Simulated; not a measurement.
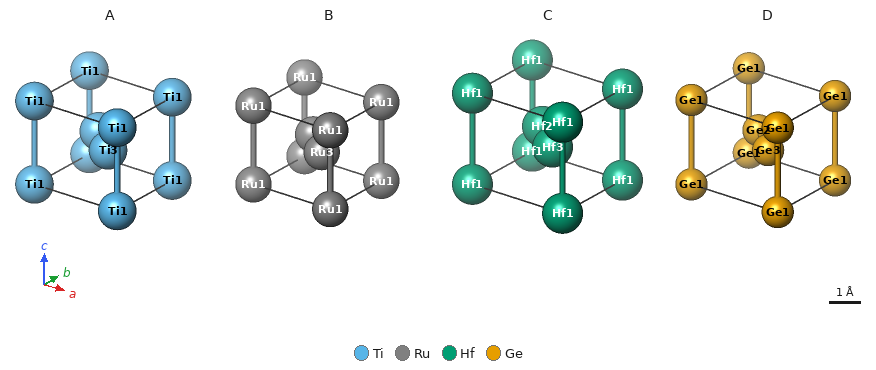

One structure type (space group P6/mmm for the parent) with different elements on its sites, each relaxed in cell and atoms to zero pressure (within 0.1 GPa). Style: ball-and-stick. Shown: the cell of the calculation, slightly off an axis.

Computed with DFT r2SCAN, scalar-relativistic, plane waves, PAW. Settings: plane-wave cutoff 500 eV; occupations gaussian; smearing width 0.1 eV; no spin polarisation. The k-mesh is chosen for each cell (12×12×14, 12×12×16).

Question: Give the formulas, and rank the crystals by volume per atom, smallest first.

Answer: B = Ru (13.8 Å³), A = Ti (17.0 Å³), D = Ge (18.7 Å³), C = Hf (22.1 Å³).

Run times: 4 of the runs behind this (r2SCAN cell relaxation; inputs of 3 atoms) needed 38 to 92 s of wall time each, on one thread of Intel Xeon 6975P-C (Granite Rapids). The hosts were shared, and the program was a development build.
